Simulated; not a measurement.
Geometry relaxation of ZrPbO3 (part 1 of 2)

The run: geometry relaxation of ZrPbO3 (Pm-3m, 5 atoms in the cell). Method and program: DFT r2SCAN, scalar-relativistic, plane waves, PAW, no spin polarisation.

The structure derives from a Materials Project entry.

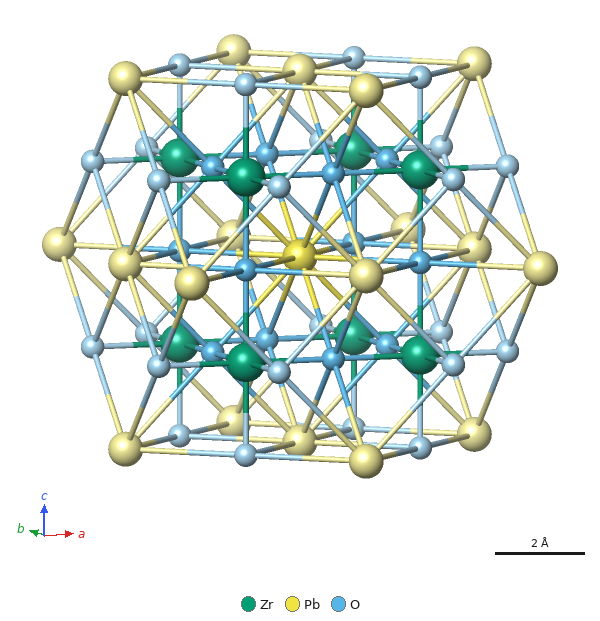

The starting structure (ball-and-stick view of the cell of the calculation, seen slightly off an axis; neighbours outside the cell are drawn fainter). An atom can appear more than once, as a periodic image.

Input
```yaml
crystal:
  lattice:
    - [4.208933, 0.0, 0.0]
    - [0.0, 4.208933, 0.0]
    - [0.0, 0.0, 4.208933]
  atoms:
    - { symbol: Zr, position: [0.0, 0.0, 0.0] }
    - { symbol: Pb, position: [0.5, 0.5, 0.5] }
    - { symbol: O, position: [0.5, 0.0, 0.0] }
    - { symbol: O, position: [0.0, 0.0, 0.5] }
    - { symbol: O, position: [0.0, 0.5, 0.0] }
basis:
  ecutwfc: 500
kpoints:
  mp_grid: { grid: [6, 6, 6] }
hamiltonian:
  xc: r2scan
scf:
  occupations: { method: gaussian, width: 0.02 }
output:
  forces: true
  stress: true
  eigenvalues: true
  write_density: true
  write_potential: true
  elf: true
  volumetric_format: npy
relax:
  adjacent_minimum: "off"
  f_tol: 0.005
  max_steps: 80
  cell: { stress_tol: 0.05 }
```

Run as:
```bash
dft run input.yaml --threads 2 --pin off --max-ram 5120MiB --backend cpu --events-out ev --progress --plain --runs-dir out
```

What the program printed
```
Engine: dft, aarch64-unknown-linux-gnu
Pseudopotentials: kind: paw
Pseudopotential: Zr, paw, valence charge 12, recommended cutoff 500 eV (meta_gga), Zr.paw
Pseudopotential: Pb, paw, valence charge 14, recommended cutoff 500 eV (meta_gga), Pb.paw
Pseudopotential: O, paw, valence charge 6, recommended cutoff 500 eV (meta_gga), O.paw
Functional definition: r2SCAN
  parameter k0 = 0.174
  parameter k1 = 0.065
  parameter a1 = 4.9479
  exchange = r2scan_x(k0 = k0, k1 = k1, a1 = a1)
  correlation = r2scan_c
Crystal: 5 atoms, lattice volume = 74.562 Å³
Basis set: ecut = 500 eV, 1863 PW (Γ), exchange–correlation on 128×128×128 points (64 copies of the dense FFT grid, shifted against one another)
Bands: 27, of which v1, the nominal top of the filled ones, is band 22 counted from 1 (21 counted from 0)
Symmetry: 48 space group operations
Space group: Pm-3m (ITA 221), of the structure as read, at distance tolerance 4.2e-5 Å
k-points: 20 of 216
Non-local potential: Zr, projectors of the file, l = 0: 3, l = 1: 2, l = 2: 2, l = 3: 2
Non-local potential: Pb, projectors of the file, l = 0: 2, l = 1: 2, l = 2: 2, l = 3: 2
Non-local potential: O, projectors of the file, l = 0: 2, l = 1: 2, l = 2: 1
PAW form: soft (Blöchl's): semilocal exchange-correlation on the pseudo side does not see the compensation charge
PAW frozen core: Zr, regenerated for the run's functional (the file was generated under x = pbe(κ = 0.804, μ = 0.2195149727645171), c = pbe(β = 0.06672455060314922))
PAW frozen core: Pb, regenerated for the run's functional (the file was generated under x = pbe(κ = 0.804, μ = 0.2195149727645171), c = pbe(β = 0.06672455060314922))
PAW frozen core: O, regenerated for the run's functional (the file was generated under x = pbe(κ = 0.804, μ = 0.2195149727645171), c = pbe(β = 0.06672455060314922))
PAW one-centre angular grid: Zr, 590 points (default); XC on 160 Gauss nodes
PAW one-centre angular grid: Pb, 590 points (default); XC on 160 Gauss nodes
PAW one-centre angular grid: O, 302 points (default); XC on 160 Gauss nodes
Initial density: superposition of atomic densities (neutral atoms: chi_scale 0, normalization atom), corrected by the library's trained network
Initial wavefunctions: pseudopotential atomic-orbital guess
Functional: x = r2scan, c = r2scan; τ floored in thin density (d = 2e-4 eV/Å³)
SCF iter   1: F=—  HF=-17827.015889 eV  |F-HF|=—  |Δ(HF+E_count)|=         —  Δρ=1.21e-2  dr2=1.32e-1  dr2_τ=2.07e-1  ethr=1.77e-3  ⟨swp⟩=6.6  Hψ=2409  notcnv=0
preconditioner: auto → Resta (q_TF=auto, 2.499 Å⁻¹)  ε∞=3.8  [insulator: Δε(μ)=2.932 eV  Ē_g=16.561 eV  σ=0.020 eV  W_gap=1.00  n_scr=18 (ndim 8)  ℏωp=27.9 eV  f_vac=0.000  D(μ)=0.00/eV (n_scr^D=0)  ε∞_Penn≈3.8]
SCF iter   2: F=—  HF=-17827.057527 eV  |F-HF|=—  |Δ(HF+E_count)|=   4.16e-2  Δρ=5.86e-3  dr2=1.04e-2  dr2_τ=5.11e-3  ethr=3.00e-4  ⟨swp⟩=2.5  Hψ=1101  notcnv=0  defer=20
SCF iter   3: F=—  HF=-17827.056807 eV  |F-HF|=—  |Δ(HF+E_count)|=   7.20e-4  Δρ=2.45e-3  dr2=3.10e-3  dr2_τ=2.47e-4  ethr=2.37e-5  ⟨swp⟩=2.1  Hψ=1037  notcnv=0  defer=20
SCF iter   4: F=—  HF=-17827.056425 eV  |F-HF|=—  |Δ(HF+E_count)|=   3.82e-4  Δρ=4.59e-4  dr2=9.91e-5  dr2_τ=1.34e-5  ethr=7.04e-6  ⟨swp⟩=2.0  Hψ=798  notcnv=0  defer=20
SCF iter   5: F=—  HF=-17827.056458 eV  |F-HF|=—  |Δ(HF+E_count)|=   3.28e-5  Δρ=9.32e-5  dr2=6.64e-6  dr2_τ=7.51e-7  ethr=2.25e-7  ⟨swp⟩=2.3  Hψ=980  notcnv=0  defer=20
SCF iter   6: F=—  HF=-17827.056460 eV  |F-HF|=—  |Δ(HF+E_count)|=   1.75e-6  Δρ=2.12e-5  dr2=3.03e-7  dr2_τ=5.77e-8  ethr=1.51e-8  ⟨swp⟩=2.0  Hψ=850  notcnv=0  defer=20
SCF iter   7: F=-17827.056460 eV  HF=-17827.056460 eV  |F-HF|=2.40e-8  |Δ(HF+E_count)|=   4.38e-8  Δρ=7.79e-6  dr2=4.58e-8  dr2_τ=2.21e-9  ethr=2.27e-10  ⟨swp⟩=13.1  Hψ=3565  notcnv=0
SCF 1 converged in 7 iterations: F = -17827.056460 eV  dr2 = 4.58e-8
  greatest PAW one-centre occupation: 0.991 electrons in one spin orbital (limit 2), on the Zr atom at site 0 (counted from 0), in its partial waves of l = 1
relax step   1: F+E_penalty+E_count = -17827.05645967 eV  Δ(F+E_penalty+E_count) = +0.000e0 eV  max|allowed force component| = 7.033e-29 eV/Å  Δτ_max = 0.0000 Å  P = -5.589 GPa  Ω = 74.562 Å³  (7 SCF iters, dr2 threshold 1.00e-7 eV, accepted)
Crystal: 5 atoms, lattice volume = 70.638 Å³
Basis set: ecut = 500 eV, 1791 PW (Γ), exchange–correlation on 128×128×128 points (64 copies of the dense FFT grid, shifted against one another)
Initial density: handed on by an earlier stage of this run
Initial wavefunctions: those handed on with the density
iter 1 solved again at ethr=7.42e-5 eV; its pass at ethr=3.10e-3 eV (dr2=3.27e-2 eV) is discarded
SCF iter   1: F=—  HF=-17826.987559 eV  |F-HF|=—  |Δ(HF+E_count)|=         —  Δρ=6.23e-3  dr2=3.24e-2  dr2_τ=1.03e-1  ethr=7.42e-5  ⟨swp⟩=1.8  Hψ=3491  notcnv=0
preconditioner: auto → Resta (q_TF=auto, 2.521 Å⁻¹)  ε∞=3.9  [insulator: Δε(μ)=2.970 eV  Ē_g=16.732 eV  σ=0.020 eV  W_gap=1.00  n_scr=18 (ndim 8)  ℏωp=28.6 eV  f_vac=0.000  D(μ)=0.00/eV (n_scr^D=0)  ε∞_Penn≈3.9]
SCF iter   2: F=—  HF=-17827.093364 eV  |F-HF|=—  |Δ(HF+E_count)|=   1.06e-1  Δρ=2.67e-3  dr2=7.55e-3  dr2_τ=3.26e-4  ethr=7.37e-5  ⟨swp⟩=2.1  Hψ=1084  notcnv=0
SCF iter   3: F=—  HF=-17827.091504 eV  |F-HF|=—  |Δ(HF+E_count)|=   1.86e-3  Δρ=6.93e-4  dr2=3.86e-4  dr2_τ=6.19e-5  ethr=1.71e-5  ⟨swp⟩=2.2  Hψ=857  notcnv=0
SCF iter   4: F=—  HF=-17827.091486 eV  |F-HF|=—  |Δ(HF+E_count)|=   1.84e-5  Δρ=2.23e-4  dr2=2.20e-5  dr2_τ=3.66e-6  ethr=8.77e-7  ⟨swp⟩=2.1  Hψ=889  notcnv=0
SCF iter   5: F=—  HF=-17827.091491 eV  |F-HF|=—  |Δ(HF+E_count)|=   5.10e-6  Δρ=9.66e-5  dr2=6.24e-6  dr2_τ=6.82e-7  ethr=5.01e-8  ⟨swp⟩=2.1  Hψ=904  notcnv=0
SCF iter   6: F=-17827.091489 eV  HF=-17827.091489 eV  |F-HF|=8.75e-9  |Δ(HF+E_count)|=   1.24e-6  Δρ=1.55e-5  dr2=1.37e-7  dr2_τ=2.06e-8  ethr=1.14e-9  ⟨swp⟩=9.1  Hψ=4324  notcnv=0
SCF 2 converged in 6 iterations: F = -17827.091489 eV  dr2 = 1.37e-7
  greatest PAW one-centre occupation: 0.992 electrons in one spin orbital (limit 2), on the Zr atom at site 0 (counted from 0), in its partial waves of l = 1
relax step   2: F+E_penalty+E_count = -17827.09148943 eV  Δ(F+E_penalty+E_count) = -3.503e-2 eV  max|allowed force component| = 1.433e-29 eV/Å  Δτ_max = 0.0000 Å  P = +3.301 GPa  Ω = 70.638 Å³  energy of the carried Pulay correction = +1.753e-3 eV  (6 SCF iters, dr2 threshold 5.00e-7 eV, accepted)
Crystal: 5 atoms, lattice volume = 72.046 Å³
Basis set: ecut = 500 eV, 1839 PW (Γ), exchange–correlation on 128×128×128 points (64 copies of the dense FFT grid, shifted against one another)
iter 1 solved again at ethr=1.11e-5 eV; its pass at ethr=3.10e-3 eV (dr2=4.90e-3 eV) is discarded
SCF iter   1: F=—  HF=-17827.089691 eV  |F-HF|=—  |Δ(HF+E_count)|=         —  Δρ=2.36e-3  dr2=4.84e-3  dr2_τ=1.45e-2  ethr=1.11e-5  ⟨swp⟩=1.6  Hψ=3521  notcnv=0
preconditioner: auto → Resta (q_TF=auto, 2.513 Å⁻¹)  ε∞=3.9  [insulator: Δε(μ)=2.805 eV  Ē_g=16.607 eV  σ=0.020 eV  W_gap=1.00  n_scr=18 (ndim 8)  ℏωp=28.4 eV  f_vac=0.000  D(μ)=0.00/eV (n_scr^D=0)  ε∞_Penn≈3.9]
SCF iter   2: F=—  HF=-17827.104545 eV  |F-HF|=—  |Δ(HF+E_count)|=   1.49e-2  Δρ=9.99e-4  dr2=1.10e-3  dr2_τ=4.72e-5  ethr=1.10e-5  ⟨swp⟩=2.1  Hψ=1008  notcnv=0
SCF iter   3: F=—  HF=-17827.104255 eV  |F-HF|=—  |Δ(HF+E_count)|=   2.89e-4  Δρ=2.62e-4  dr2=5.44e-5  dr2_τ=9.45e-6  ethr=2.50e-6  ⟨swp⟩=2.1  Hψ=848  notcnv=0
SCF iter   4: F=—  HF=-17827.104256 eV  |F-HF|=—  |Δ(HF+E_count)|=   7.13e-7  Δρ=7.29e-5  dr2=2.54e-6  dr2_τ=4.36e-7  ethr=1.24e-7  ⟨swp⟩=2.2  Hψ=888  notcnv=0
SCF iter   5: F=-17827.104257 eV  HF=-17827.104257 eV  |F-HF|=1.48e-7  |Δ(HF+E_count)|=   7.92e-7  Δρ=1.98e-5  dr2=2.53e-7  dr2_τ=2.51e-8  ethr=1.14e-9  ⟨swp⟩=11.1  Hψ=4247  notcnv=0
SCF 3 converged in 5 iterations: F = -17827.104257 eV  dr2 = 2.53e-7
  Residual-converged pass: ⟨swp⟩=1.0  Hψ=620  notcnv=0  max |occ|·‖R‖ = 6.9e-9 eV (tolerance 1.0e-8 eV)  dr2=2.53e-7  dr2_τ=2.51e-8  dr2_onsite=1.61e-8  max |Δocc| = 0.0e0
relax step   3: F+E_penalty+E_count = -17827.10425681 eV  Δ(F+E_penalty+E_count) = -1.277e-2 eV  max|allowed force component| = 6.127e-29 eV/Å  Δτ_max = 0.0000 Å  P = -0.189 GPa  Ω = 72.046 Å³  energy of the carried Pulay correction = +1.113e-3 eV  (5 SCF iters, dr2 threshold 5.00e-7 eV, accepted)
Crystal: 5 atoms, lattice volume = 71.968 Å³
iter 1 solved again at ethr=2.92e-8 eV; its pass at ethr=3.10e-3 eV (dr2=1.28e-5 eV) is discarded
SCF iter   1: F=—  HF=-17827.104296 eV  |F-HF|=—  |Δ(HF+E_count)|=         —  Δρ=1.15e-4  dr2=1.16e-5  dr2_τ=4.21e-5  ethr=2.92e-8  ⟨swp⟩=2.8  Hψ=3256  notcnv=0
preconditioner: auto → Resta (q_TF=auto, 2.513 Å⁻¹)  ε∞=3.9  [insulator: Δε(μ)=2.853 eV  Ē_g=16.623 eV  σ=0.020 eV  W_gap=1.00  n_scr=18 (ndim 8)  ℏωp=28.4 eV  f_vac=0.000  D(μ)=0.00/eV (n_scr^D=0)  ε∞_Penn≈3.9]
SCF iter   2: F=—  HF=-17827.104340 eV  |F-HF|=—  |Δ(HF+E_count)|=   4.44e-5  Δρ=5.45e-5  dr2=2.96e-6  dr2_τ=1.08e-7  ethr=2.64e-8  ⟨swp⟩=2.0  Hψ=900  notcnv=0
SCF iter   3: F=-17827.104339 eV  HF=-17827.104339 eV  |F-HF|=1.62e-9  |Δ(HF+E_count)|=   7.98e-7  Δρ=1.21e-5  dr2=6.92e-8  dr2_τ=1.02e-8  ethr=2.03e-10  ⟨swp⟩=7.0  Hψ=3628  notcnv=0
SCF 4 converged in 3 iterations: F = -17827.104339 eV  dr2 = 6.92e-8
relax step   4: F+E_penalty+E_count = -17827.10433931 eV  Δ(F+E_penalty+E_count) = -8.250e-5 eV  max|allowed force component| = 2.714e-29 eV/Å  Δτ_max = 0.0000 Å  P = -0.007 GPa  Ω = 71.968 Å³  energy of the carried Pulay correction = +1.148e-3 eV  (3 SCF iters, dr2 threshold 8.92e-8 eV, accepted)
Initial wavefunctions: pseudopotential atomic-orbital guess (no wavefunctions were taken with the density)
iter 1 solved again at ethr=4.81e-8 eV; its pass at ethr=3.10e-3 eV (dr2=2.12e-5 eV) is discarded
SCF iter   1: F=—  HF=-17827.103248 eV  |F-HF|=—  |Δ(HF+E_count)|=         —  Δρ=9.79e-5  dr2=7.00e-7  dr2_τ=3.96e-6  ethr=4.81e-8  ⟨swp⟩=3.4  Hψ=4013  notcnv=0
preconditioner: auto → Resta (q_TF=auto, 2.513 Å⁻¹)  ε∞=3.9  [insulator: Δε(μ)=2.851 eV  Ē_g=16.622 eV  σ=0.020 eV  W_gap=1.00  n_scr=18 (ndim 8)  ℏωp=28.4 eV  f_vac=0.000  D(μ)=0.00/eV (n_scr^D=0)  ε∞_Penn≈3.9]
SCF iter   2: F=—  HF=-17827.103247 eV  |F-HF|=—  |Δ(HF+E_count)|=   8.92e-7  Δρ=5.12e-5  dr2=2.07e-7  dr2_τ=2.53e-7  ethr=1.59e-9  ⟨swp⟩=3.0  Hψ=1021  notcnv=0
SCF iter   3: F=—  HF=-17827.103247 eV  |F-HF|=—  |Δ(HF+E_count)|=   3.27e-7  Δρ=6.93e-6  dr2=2.84e-8  dr2_τ=5.09e-9  ethr=4.72e-10  ⟨swp⟩=2.1  Hψ=929  notcnv=0
SCF iter   4: F=—  HF=-17827.103247 eV  |F-HF|=—  |Δ(HF+E_count)|=   6.10e-9  Δρ=1.31e-6  dr2=1.05e-9  dr2_τ=1.64e-10  ethr=6.46e-11  ⟨swp⟩=2.0  Hψ=721  notcnv=0
SCF iter   5: F=—  HF=-17827.103247 eV  |F-HF|=—  |Δ(HF+E_count)|=  1.60e-10  Δρ=3.51e-7  dr2=6.47e-11  dr2_τ=1.51e-11  ethr=2.38e-12  ⟨swp⟩=2.0  Hψ=977  notcnv=0
SCF iter   6: F=-17827.103247 eV  HF=-17827.103247 eV  |F-HF|=3.64e-12  |Δ(HF+E_count)|=    0.00e0  Δρ=1.54e-7  dr2=1.30e-11  dr2_τ=1.41e-12  ethr=1.00e-12  ⟨swp⟩=5.3  Hψ=2150  notcnv=0
SCF 5 converged in 6 iterations: F = -17827.103247 eV  dr2 = 1.30e-11
relax step   5: F+E_penalty+E_count = -17827.10324734 eV  Δ(F+E_penalty+E_count) = +1.092e-3 eV  max|allowed force component| = 3.366e-28 eV/Å  Δτ_max = 0.0000 Å  P = +0.001 GPa  Ω = 71.968 Å³  stress off target by 7.21e-4 GPa  SCF on the basis re-selected at this cell (its energy is not comparable with the rows above)  (6 SCF iters)
```

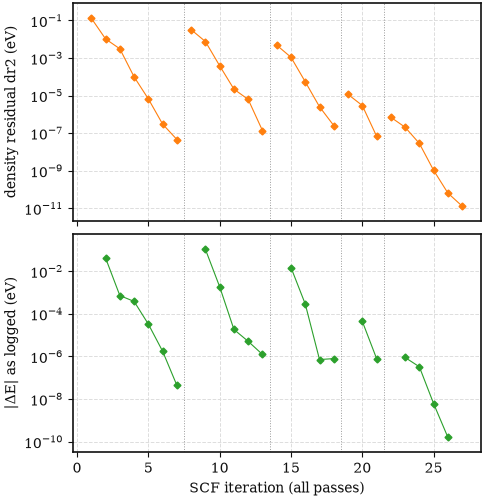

Convergence of the self-consistent field: density residual dr2 and size of the energy change against the SCF iteration. The dotted lines part the SCF passes of the relaxation: geometry steps, rejected trials and re-solves on a re-selected basis. The 5 passes take 3 to 7 iterations each, 27 in all.

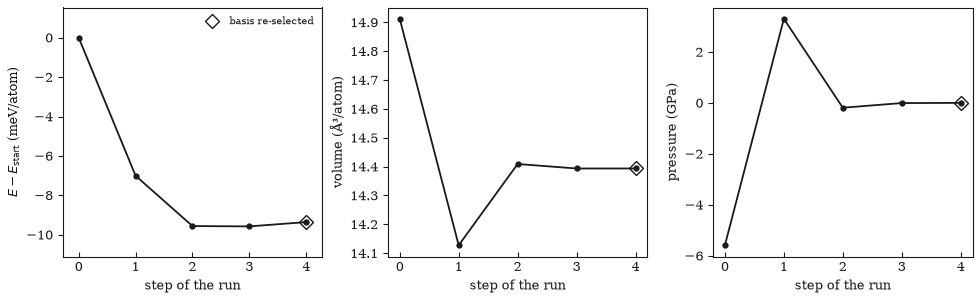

Progress of the relaxation, step by step (the first geometry is step 0 here and step 1 in the log).
